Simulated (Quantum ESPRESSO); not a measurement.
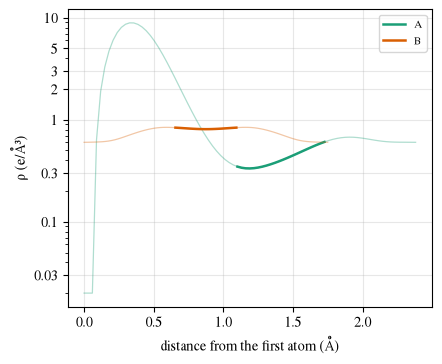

*TiB₂. Valence charge density (pseudo) along straight lines between neighbouring atoms. Thin, pale parts lie inside the atomic spheres.*

Space group P6/mmm; computed pressure about −5 GPa in this cell.

Theory: Kohn-Sham DFT of a periodic cell, PBEsol, GBRV 1.5 PBEsol (Quantum ESPRESSO).

Core electrons are replaced by pseudopotentials, and the valence fields are smoothed inside the atomic spheres.

Q: Which curve belongs to which contact (B–B and Ti–B)? The first atom named is at distance zero.

A: Curve A: Ti–B (2.38 Å): the density is about 0.33 e/Å³ at the midpoint. Curve B: B–B (1.75 Å): ρ at the midpoint is about 0.81 e/Å³.

A run of the PBEsol single point behind this (3 atoms in its input) needed 10 s (wall time) on 2 MPI ranks of Arm Neoverse V1. The host was shared, so the time is rough. The version of Quantum ESPRESSO was 7.5.
